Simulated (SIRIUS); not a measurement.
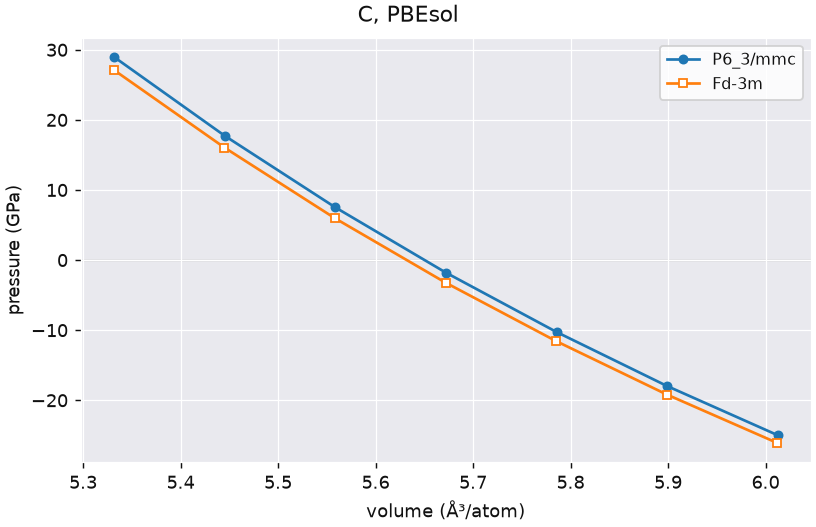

The figure shows the pressure against volume, with one curve for each structure, for C.

Computed with SIRIUS 7.12.0: plane-wave DFT, no spin polarisation; energies at scaled volumes of the given cell, shape and fractions fixed, counted from the fit's minimum, third-order Birch-Murnaghan fit. Level: PBEsol.

- occupations: Fermi–Dirac
- smearing width: 0.05 eV
- potentials: dojo sr pbesol 0.4.1 standard
- wave cutoff: 1127 eV
- density cutoff: 4507 eV

Settings that differ: P6_3/mmc: k mesh 12×12×7; Fd-3m: k mesh 13×13×13.

Question: Order the curves by fitted equilibrium volume, smallest first.

Answer: Fd-3m 5.633, P6_3/mmc 5.652 Å³/atom.

Question: For P6_3/mmc: how does the pressure vary with volume?

Answer: It falls from 28.97 GPa at volume 5.3318 Å³/atom to −24.98 GPa at 6.0124 Å³/atom, and changes sign near 5.65 Å³/atom.

Question: For Fd-3m: how does the pressure vary with volume?

Answer: It falls from 27.13 GPa at volume 5.3315 Å³/atom to −26.10 GPa at 6.0122 Å³/atom, and changes sign near 5.63 Å³/atom.

Note: the atomic fractions, and in a volume scan the shape, are frozen while scaling, which makes layered, chain and framework solids too stiff.

Of two timed runs behind this (PBEsol equation of state; inputs of 2 to 4 atoms), the shorter took 1.7 min of wall time and the longer 5.1 min, on one thread of Intel Xeon Platinum 8259CL (Skylake/Cascade Lake) or Intel Xeon Platinum 8375C (Ice Lake). The hosts were shared, so the times are rough.
